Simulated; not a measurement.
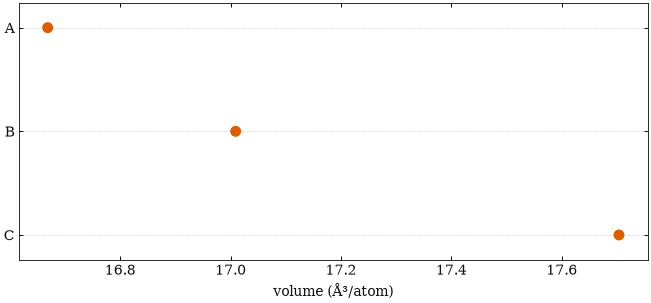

Plotted: volume by functional for CaClF, space group P4/nmm (No. 129). The labels are replaced by letters. In alphabetical order the cases are: PBE; PBE+D3(BJ); PBEsol.

Cell as given: a = 3.894 Å, b = 3.894 Å, c = 6.818 Å, α = 90.00°, β = 90.00°, γ = 90.00°; 6 atoms.

Computed with an electronic-structure code: volume and cell lengths of one structure relaxed by several density functionals; plane waves with PAW datasets, Γ-centred k mesh. All runs: no spin polarisation.

| setting | value |
| --- | --- |
| occupations | Gaussian |
| smearing width | 0.02 eV |

The space group named is that of the starting cell.

### Which letter stands for which functional?

A: PBEsol (16.7 Å³/atom); B: PBE+D3(BJ) (17.0 Å³/atom); C: PBE (17.7 Å³/atom).

Cost: 3 of the runs behind this (inputs of 6 atoms) took 58 s to 2.3 min of wall time each, on one thread of Intel Xeon at 2.5 GHz (Skylake/Cascade Lake), where recorded. Some hosts were shared, and the program was a development build.
